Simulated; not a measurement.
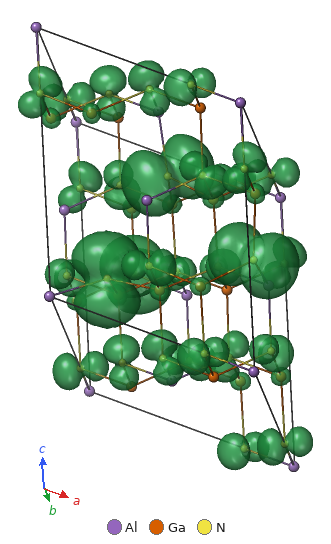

The picture shows: Al4Ga11N16 (cell with a defect). Isosurfaces of the spin density at +0.015 (green) and −0.015 e/Å³ (red), seen at an oblique angle. Sticks mark near contacts.

Spin-polarised.

Level of theory: DFT PBEsol, scalar-relativistic, plane waves, PAW.

Core electrons are frozen (PAW), and the valence fields are smoothed inside the atomic spheres.

Question: Where is the spin, and how is it ordered?

Answer: The largest spin moments sit on N: +0.4 μB (×4) in one cell of 31 atoms: parallel moments (a ferromagnetic arrangement) in this solution. The cell of the calculation (31 atoms) carries 3.0 μB of net spin moment. Only one sign reaches the isovalue.

The PBEsol relaxation behind this (31 atoms in its input) took 65 s of wall time on 4 threads of Intel Xeon Platinum 8259CL (Skylake/Cascade Lake), with a peak memory of 1.4 GiB. The host was shared with other jobs. The program was a development build.
